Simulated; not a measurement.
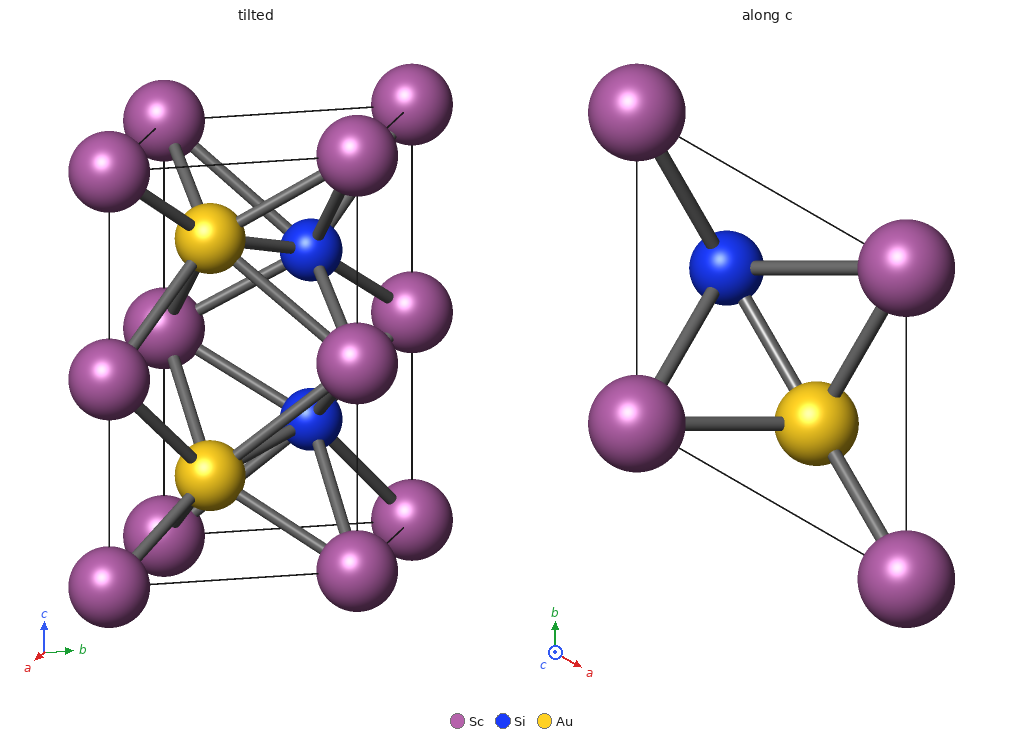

Ball-and-stick model, viewed slightly off an axis and along the c axis. The conventional unit cell is drawn as a box. Cell: a = 4.22 Å, b = 4.22 Å, c = 6.87 Å, α = 90.00°, β = 90.00°, γ = 120.00°.

The cell started as a structure as deposited in the Crystallography Open Database. Earlier steps of the study may have refined or changed the cell and positions. An electronic-structure calculation with the program was run on it.

### Explain the picture.

The formula is ScSiAu. The symmetry is that of P-6m2 (No. 187), on a primitive hexagonal lattice. Content of the cell: 2 Sc, 2 Si, 2 Au (Z = 2). Sc is linked to six Si and six Au (about 2.8 to 3.2 Å to Si, 2.8 to 3.1 Å to Au). Si is surrounded by six Sc and three Au (about 2.8 to 3.2 Å to Sc, 2.5 Å to Au). Not all metal-metal contacts are counted. The bonds build a three-dimensional framework.

Level of theory and settings: DFT r2SCAN, scalar-relativistic, plane waves, PAW, a cutoff energy of 500 eV, Brillouin-zone sampling on a 12×12×6 mesh, Gaussian smearing of 0.1 eV, no spin polarisation.

### Is the electronic structure metallic or gapped?

A metal: bands cross the Fermi level.

### List the Bader charges.

Sc +1.57 to +1.68 e; Si -0.12 e; Au -1.51 e.

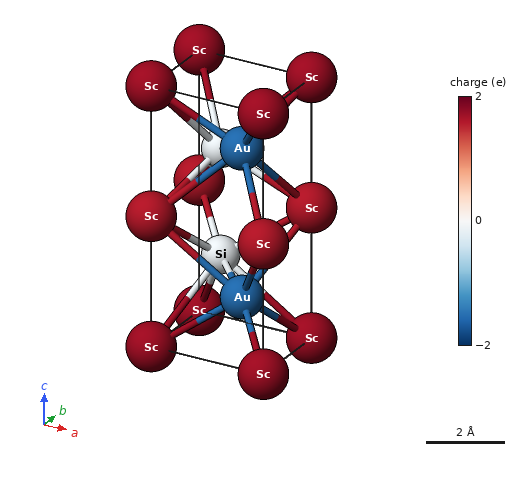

The atoms coloured by those charges. The run's cell of 6 atoms is drawn.

### Is this an equilibrium geometry for the method given?

Yes. All forces vanish to within 0.01 eV/Å. The pressure is 0.0 GPa, close to zero.

Timing: the r2SCAN single point behind this (6 atoms in its input) needed 3.2 min (wall time) on one thread of Intel Xeon Platinum 8488C (Sapphire Rapids). Command: `dft run input.yaml --threads 1 --pin off --max-ram 2560MiB --backend cpu --events-out ev --progress --plain --runs-dir out`. The host was shared, and the program was a development build.
